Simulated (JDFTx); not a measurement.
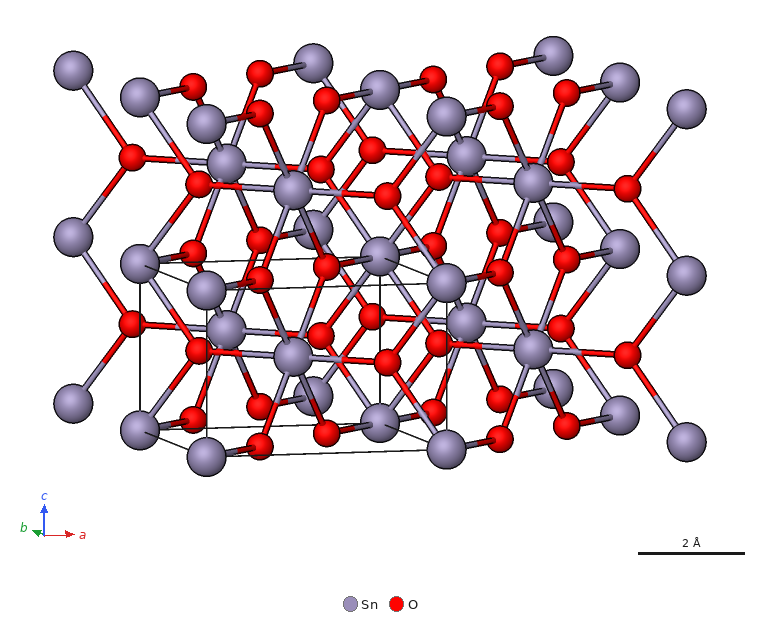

Figure 1. The input geometry (ball-and-stick view of the cell of the calculation, repeated 2 × 2 × 2, seen slightly off an axis). An atom can appear more than once, as a periodic image. Near neighbours in the periodic cell (some may lie outside the picture): Sn has 6 O at 2.05 to 2.06 Å; O has 3 Sn at 2.05 to 2.06 Å.

# Band-structure run, with input and output: SnO$_{2}$

The run: band-structure run of SnO$_{2}$ (6 atoms in the cell). Method and program: Kohn-Sham DFT of a periodic cell, PBEsol, PseudoDojo-SR-PBEsol-0.4.1-standard, no spin polarisation (JDFTx 1.7.0 (patched build)).

The structure derives from an entry of the Crystallography Open Database.

Log:
```
*************** JDFTx 1.7.0 (patched build) ***************

Input parsed successfully to the following command list (including defaults):

basis kpoint-dependent
coords-type Lattice
core-overlap-check vector
coulomb-interaction Periodic
davidson-band-ratio 1.3
dump End Forces BandEigs EigStats Ecomponents Kpoints
dump-name bands.$VAR
elec-cutoff 42 336
elec-eigen-algo Davidson
elec-ex-corr gga-PBEsol
elec-n-bands 34 1
elec-smearing Fermi 0.00183747
electronic-minimize  \
	dirUpdateScheme      FletcherReeves \
	linminMethod         DirUpdateRecommended \
	nIterations          30 \
	history              15 \
	knormThreshold       0 \
	maxThreshold         no \
	energyDiffThreshold  1e-06 \
	nEnergyDiff          2 \
	convergeAll          no \
	alphaTstart          1 \
	alphaTmin            1e-10 \
	updateTestStepSize   yes \
	alphaTreduceFactor   0.1 \
	alphaTincreaseFactor 3 \
	nAlphaAdjustMax      3 \
	wolfeEnergy          0.0001 \
	wolfeGradient        0.9 \
	abortOnFailedStep    no \
	fdTest               no
exchange-regularization WignerSeitzTruncated
fix-electron-density run.$VAR
fluid None
fluid-ex-corr lda-TF lda-PZ
fluid-gummel-loop 10 1.000000e-05
fluid-minimize  \
	dirUpdateScheme      PolakRibiere \
	linminMethod         DirUpdateRecommended \
	nIterations          100 \
	history              15 \
	knormThreshold       0 \
	maxThreshold         no \
	energyDiffThreshold  0 \
	nEnergyDiff          2 \
	convergeAll          no \
	alphaTstart          1 \
	alphaTmin            1e-10 \
	updateTestStepSize   yes \
	alphaTreduceFactor   0.1 \
	alphaTincreaseFactor 3 \
	nAlphaAdjustMax      3 \
	wolfeEnergy          0.0001 \
	wolfeGradient        0.9 \
	abortOnFailedStep    no \
	fdTest               no
fluid-solvent H2O 55.338 ScalarEOS \
	epsBulk 78.4 \
	pMol 0.92466 \
	epsInf 1.77 \
	Pvap 1.06736e-10 \
	sigmaBulk 4.62e-05 \
	Rvdw 2.61727 \
	Res 1.42 \
	tauNuc 343133 \
	poleEl 15 7 1
forces-output-coords Cartesian
ion Sn   0.500000000000000   0.500000000000000   0.500000000000000 1
ion Sn   0.000000000000000   0.000000000000000   0.000000000000000 1
ion O   0.807100000000000   0.192900000000000   0.500000000000000 1
ion O   0.692900000000000   0.692900000000000   0.000000000000000 1
ion O   0.192900000000000   0.807100000000000   0.500000000000000 1
ion O   0.307100000000000   0.307100000000000   0.000000000000000 1
ion-species pseudo/Sn.upf
ion-species pseudo/O.upf
ion-width 0
ionic-minimize  \
	dirUpdateScheme      L-BFGS \
	linminMethod         DirUpdateRecommended \
	nIterations          0 \
	history              15 \
	knormThreshold       0.0001 \
	maxThreshold         no \
	energyDiffThreshold  1e-06 \
	nEnergyDiff          2 \
	convergeAll          no \
	alphaTstart          1 \
	alphaTmin            1e-10 \
	updateTestStepSize   yes \
	alphaTreduceFactor   0.1 \
	alphaTincreaseFactor 3 \
	nAlphaAdjustMax      3 \
	wolfeEnergy          0.0001 \
	wolfeGradient        0.9 \
	abortOnFailedStep    no \
	fdTest               no
kpoint   0.000000000000   0.000000000000   0.000000000000  0.02000000000000
kpoint   0.000000000000   0.166666666700   0.000000000000  0.02000000000000
kpoint   0.000000000000   0.333333333300   0.000000000000  0.02000000000000
kpoint   0.000000000000   0.500000000000   0.000000000000  0.02000000000000
kpoint   0.125000000000   0.500000000000   0.000000000000  0.02000000000000
kpoint   0.250000000000   0.500000000000   0.000000000000  0.02000000000000
kpoint   0.375000000000   0.500000000000   0.000000000000  0.02000000000000
kpoint   0.500000000000   0.500000000000   0.000000000000  0.02000000000000
kpoint   0.416666666700   0.416666666700   0.000000000000  0.02000000000000
kpoint   0.333333333300   0.333333333300   0.000000000000  0.02000000000000
kpoint   0.250000000000   0.250000000000   0.000000000000  0.02000000000000
kpoint   0.166666666700   0.166666666700   0.000000000000  0.02000000000000
kpoint   0.083333333300   0.083333333300   0.000000000000  0.02000000000000
kpoint   0.000000000000   0.000000000000   0.000000000000  0.02000000000000
kpoint   0.000000000000   0.000000000000   0.083333333300  0.02000000000000
kpoint   0.000000000000   0.000000000000   0.166666666700  0.02000000000000
kpoint   0.000000000000   0.000000000000   0.250000000000  0.02000000000000
kpoint   0.000000000000   0.000000000000   0.333333333300  0.02000000000000
kpoint   0.000000000000   0.000000000000   0.416666666700  0.02000000000000
kpoint   0.000000000000   0.000000000000   0.500000000000  0.02000000000000
kpoint   0.000000000000   0.125000000000   0.500000000000  0.02000000000000
kpoint   0.000000000000   0.250000000000   0.500000000000  0.02000000000000
kpoint   0.000000000000   0.375000000000   0.500000000000  0.02000000000000
kpoint   0.000000000000   0.500000000000   0.500000000000  0.02000000000000
kpoint   0.125000000000   0.500000000000   0.500000000000  0.02000000000000
kpoint   0.250000000000   0.500000000000   0.500000000000  0.02000000000000
kpoint   0.375000000000   0.500000000000   0.500000000000  0.02000000000000
kpoint   0.500000000000   0.500000000000   0.500000000000  0.02000000000000
kpoint   0.416666666700   0.416666666700   0.500000000000  0.02000000000000
kpoint   0.333333333300   0.333333333300   0.500000000000  0.02000000000000
kpoint   0.250000000000   0.250000000000   0.500000000000  0.02000000000000
kpoint   0.166666666700   0.166666666700   0.500000000000  0.02000000000000
kpoint   0.083333333300   0.083333333300   0.500000000000  0.02000000000000
kpoint   0.000000000000   0.000000000000   0.500000000000  0.02000000000000
kpoint   0.000000000000   0.500000000000   0.000000000000  0.02000000000000
kpoint   0.000000000000   0.500000000000   0.071428571400  0.02000000000000
kpoint   0.000000000000   0.500000000000   0.142857142900  0.02000000000000
kpoint   0.000000000000   0.500000000000   0.214285714300  0.02000000000000
kpoint   0.000000000000   0.500000000000   0.285714285700  0.02000000000000
kpoint   0.000000000000   0.500000000000   0.357142857100  0.02000000000000
kpoint   0.000000000000   0.500000000000   0.428571428600  0.02000000000000
kpoint   0.000000000000   0.500000000000   0.500000000000  0.02000000000000
kpoint   0.500000000000   0.500000000000   0.000000000000  0.02000000000000
kpoint   0.500000000000   0.500000000000   0.071428571400  0.02000000000000
kpoint   0.500000000000   0.500000000000   0.142857142900  0.02000000000000
kpoint   0.500000000000   0.500000000000   0.214285714300  0.02000000000000
kpoint   0.500000000000   0.500000000000   0.285714285700  0.02000000000000
kpoint   0.500000000000   0.500000000000   0.357142857100  0.02000000000000
kpoint   0.500000000000   0.500000000000   0.428571428600  0.02000000000000
kpoint   0.500000000000   0.500000000000   0.500000000000  0.02000000000000
kpoint-folding 1 1 1
latt-move-scale 1 1 1
latt-scale 1 1 1
lattice Tetragonal 8.95352 6.02161
lattice-minimize  \
	dirUpdateScheme      L-BFGS \
	linminMethod         DirUpdateRecommended \
	nIterations          0 \
	history              15 \
	knormThreshold       0 \
	maxThreshold         no \
	energyDiffThreshold  1e-06 \
	nEnergyDiff          2 \
	convergeAll          no \
	alphaTstart          1 \
	alphaTmin            1e-10 \
	updateTestStepSize   yes \
	alphaTreduceFactor   0.1 \
	alphaTincreaseFactor 3 \
	nAlphaAdjustMax      3 \
	wolfeEnergy          0.0001 \
	wolfeGradient        0.9 \
	abortOnFailedStep    no \
	fdTest               no
lcao-params -1 1e-06 0.00183747
pcm-variant GLSSA13
perturb-minimize  \
	nIterations            0 \
	algorithm              MINRES \
	residualTol            0.0001 \
	residualDiffThreshold  0.0001 \
	CGBypass               no \
	recomputeResidual      no
spintype no-spin
subspace-rotation-factor 1 yes
symmetries none
symmetry-threshold 0.0001

Applied RMS atom displacement 0 bohrs to make symmetries exact.

---------- Initializing the Grid ----------
R =
[      8.95352            0            0  ]
[            0      8.95352            0  ]
[            0            0      6.02161  ]
unit cell volume = 482.726
G =
[   0.701756          0          0  ]
[          0   0.701756          0  ]
[          0          0    1.04344  ]
Minimum fftbox size, Smin = [  76  76  52  ]
Chosen fftbox size, S = [  80  80  54  ]

---------- Initializing tighter grid for wavefunction operations ----------
R =
[      8.95352            0            0  ]
[            0      8.95352            0  ]
[            0            0      6.02161  ]
unit cell volume = 482.726
G =
[   0.701756          0          0  ]
[          0   0.701756          0  ]
[          0          0    1.04344  ]
Minimum fftbox size, Smin = [  56  56  36  ]
Chosen fftbox size, S = [  56  56  36  ]

---------- Exchange Correlation functional ----------
Initalized PBEsol GGA exchange.
Initalized PBEsol GGA correlation.

---------- Setting up pseudopotentials ----------
Width of ionic core gaussian charges (only for fluid interactions / plotting) set to 0

Reading pseudopotential file 'pseudo/Sn.upf':
  'Sn' pseudopotential, 'PBESOL' functional
  Generated using ONCVPSP code by D. R. Hamann
  14 valence electrons, 3 orbitals, 6 projectors, 1001 radial grid points, with lMax = 2
    4D    l: 2   occupation: 10.0   eigenvalue: -0.947846
    5S    l: 0   occupation:  2.0   eigenvalue: -0.389375
    5P    l: 1   occupation:  2.0   eigenvalue: -0.136297
  Core radius for overlap checks: 2.33 bohrs.

Reading pseudopotential file 'pseudo/O.upf':
  'O' pseudopotential, 'PBESOL' functional
  Generated using ONCVPSP code by D. R. Hamann
  6 valence electrons, 2 orbitals, 5 projectors, 936 radial grid points, with lMax = 2
    2S    l: 0   occupation:  2.0   eigenvalue: -0.874950
    2P    l: 1   occupation:  4.0   eigenvalue: -0.329796
  Core radius for overlap checks: 1.39 bohrs.

Initialized 2 species with 6 total atoms.

Folded 50 k-points by 1x1x1 to 50 k-points.

---------- Setting up k-points, bands, fillings ----------
No reducable k-points.
Computing the number of bands and number of electrons
Calculating initial fillings.
nElectrons:  52.000000   nBands: 34   nStates: 50

----- Setting up reduced wavefunction bases (one per k-point) -----
average nbasis = 6279.000 , ideal nbasis = 6275.792

---------- Setting up ewald sum ----------
Optimum gaussian width for ewald sums = 2.321588 bohr.
Real space sum over 891 unit cells with max indices [  4  4  5  ]
Reciprocal space sum over 2475 terms with max indices [  7  7  5  ]

---------- Allocating electronic variables ----------
Reading n from file 'run.n' ... done
Initializing wave functions:  linear combination of atomic orbitals

----------- Band structure minimization -------------
Minimization will be done independently for each quantum number.

---- Minimization of quantum number:     0  [ +0.0000000 +0.0000000 +0.0000000 ]  0.040000000 ----
BandDavidson: Iter:   0  Eband: +0.157774574987581
BandDavidson: Iter:   1  Eband: +0.145436597545048  dEband: -1.233798e-02
BandDavidson: Iter:   2  Eband: +0.140177122468645  dEband: -5.259475e-03
BandDavidson: Iter:   3  Eband: +0.138012264498088  dEband: -2.164858e-03
[... 706 lines of inner loops ...]
BandDavidson: Iter:   7  Eband: +0.136706025639040  dEband: -1.698959e-06
BandDavidson: Iter:   8  Eband: +0.136705379805339  dEband: -6.458337e-07
BandDavidson: Converged (dEband<1.000000e-06)
	FillingsUpdate:  mu: +0.376904394  nElectrons: 52.000000

Dumping 'bands.eigStats' ...
	eMin: -0.420495 at state 0 ( [ +0.000000 +0.000000 +0.000000 ] spin 0 )
	HOMO: +0.355342 at state 13 ( [ +0.000000 +0.000000 +0.000000 ] spin 0 )
	mu  : +0.376904
	LUMO: +0.397964 at state 0 ( [ +0.000000 +0.000000 +0.000000 ] spin 0 )
	eMax: +0.809021 at state 7 ( [ +0.500000 +0.500000 +0.000000 ] spin 0 )
	HOMO-LUMO gap: +0.042622
	Optical gap  : +0.042622 at state 13 ( [ +0.000000 +0.000000 +0.000000 ] spin 0 )
Done!
```

This output came from the following input.

Input:
```
lattice Tetragonal 8.9535223785 6.0216122961
coords-type Lattice
ion Sn     0.5000000000     0.5000000000     0.5000000000 1
ion Sn     0.0000000000     0.0000000000     0.0000000000 1
ion O      0.8071000000     0.1929000000     0.5000000000 1
ion O      0.6929000000     0.6929000000     0.0000000000 1
ion O      0.1929000000     0.8071000000     0.5000000000 1
ion O      0.3071000000     0.3071000000     0.0000000000 1

ion-species pseudo/Sn.upf
ion-species pseudo/O.upf
elec-cutoff 42 336
elec-ex-corr gga-PBEsol
elec-smearing Fermi 0.0018374661
elec-n-bands 34
electronic-minimize nIterations 30 energyDiffThreshold 1e-06
davidson-band-ratio 1.3
forces-output-coords Cartesian
include path.kpoints
symmetries none
fix-electron-density run.$VAR

dump-name bands.$VAR
dump End Ecomponents EigStats BandEigs Kpoints Forces
```

File path.kpoints:
```
kpoint +0.0000000000 +0.0000000000 +0.0000000000 0.020000000000
kpoint +0.0000000000 +0.1666666667 +0.0000000000 0.020000000000
kpoint +0.0000000000 +0.3333333333 +0.0000000000 0.020000000000
kpoint +0.0000000000 +0.5000000000 +0.0000000000 0.020000000000
kpoint +0.1250000000 +0.5000000000 +0.0000000000 0.020000000000
kpoint +0.2500000000 +0.5000000000 +0.0000000000 0.020000000000
kpoint +0.3750000000 +0.5000000000 +0.0000000000 0.020000000000
kpoint +0.5000000000 +0.5000000000 +0.0000000000 0.020000000000
kpoint +0.4166666667 +0.4166666667 +0.0000000000 0.020000000000
kpoint +0.3333333333 +0.3333333333 +0.0000000000 0.020000000000
kpoint +0.2500000000 +0.2500000000 +0.0000000000 0.020000000000
kpoint +0.1666666667 +0.1666666667 +0.0000000000 0.020000000000
kpoint +0.0833333333 +0.0833333333 +0.0000000000 0.020000000000
kpoint +0.0000000000 +0.0000000000 +0.0000000000 0.020000000000
kpoint +0.0000000000 +0.0000000000 +0.0833333333 0.020000000000
kpoint +0.0000000000 +0.0000000000 +0.1666666667 0.020000000000
kpoint +0.0000000000 +0.0000000000 +0.2500000000 0.020000000000
kpoint +0.0000000000 +0.0000000000 +0.3333333333 0.020000000000
kpoint +0.0000000000 +0.0000000000 +0.4166666667 0.020000000000
kpoint +0.0000000000 +0.0000000000 +0.5000000000 0.020000000000
kpoint +0.0000000000 +0.1250000000 +0.5000000000 0.020000000000
kpoint +0.0000000000 +0.2500000000 +0.5000000000 0.020000000000
kpoint +0.0000000000 +0.3750000000 +0.5000000000 0.020000000000
kpoint +0.0000000000 +0.5000000000 +0.5000000000 0.020000000000
kpoint +0.1250000000 +0.5000000000 +0.5000000000 0.020000000000
kpoint +0.2500000000 +0.5000000000 +0.5000000000 0.020000000000
kpoint +0.3750000000 +0.5000000000 +0.5000000000 0.020000000000
kpoint +0.5000000000 +0.5000000000 +0.5000000000 0.020000000000
kpoint +0.4166666667 +0.4166666667 +0.5000000000 0.020000000000
kpoint +0.3333333333 +0.3333333333 +0.5000000000 0.020000000000
kpoint +0.2500000000 +0.2500000000 +0.5000000000 0.020000000000
kpoint +0.1666666667 +0.1666666667 +0.5000000000 0.020000000000
kpoint +0.0833333333 +0.0833333333 +0.5000000000 0.020000000000
kpoint +0.0000000000 +0.0000000000 +0.5000000000 0.020000000000
kpoint +0.0000000000 +0.5000000000 +0.0000000000 0.020000000000
kpoint +0.0000000000 +0.5000000000 +0.0714285714 0.020000000000
kpoint +0.0000000000 +0.5000000000 +0.1428571429 0.020000000000
kpoint +0.0000000000 +0.5000000000 +0.2142857143 0.020000000000
kpoint +0.0000000000 +0.5000000000 +0.2857142857 0.020000000000
kpoint +0.0000000000 +0.5000000000 +0.3571428571 0.020000000000
kpoint +0.0000000000 +0.5000000000 +0.4285714286 0.020000000000
kpoint +0.0000000000 +0.5000000000 +0.5000000000 0.020000000000
kpoint +0.5000000000 +0.5000000000 +0.0000000000 0.020000000000
kpoint +0.5000000000 +0.5000000000 +0.0714285714 0.020000000000
kpoint +0.5000000000 +0.5000000000 +0.1428571429 0.020000000000
kpoint +0.5000000000 +0.5000000000 +0.2142857143 0.020000000000
kpoint +0.5000000000 +0.5000000000 +0.2857142857 0.020000000000
kpoint +0.5000000000 +0.5000000000 +0.3571428571 0.020000000000
kpoint +0.5000000000 +0.5000000000 +0.4285714286 0.020000000000
kpoint +0.5000000000 +0.5000000000 +0.5000000000 0.020000000000
```

Command:
```bash
jdftx -c 1 -i bands.in -o bands.out
```

Results in brief:

```tsv
quantity	value
outcome	converged
space group (tolerance 0.01 Å)	P4₂/mnm (136)
electrons treated	52
gap on the band path	1.16 eV
hardware	1 thread of AMD EPYC (Zen 5), 32 GiB of memory available, shared host
wall time	51 s
peak memory	0.27 GiB
```

Notes:

Points of doubt noted for this run: coarse mesh. The k-point mesh is coarse for a cell of this size, so the results may not be converged.
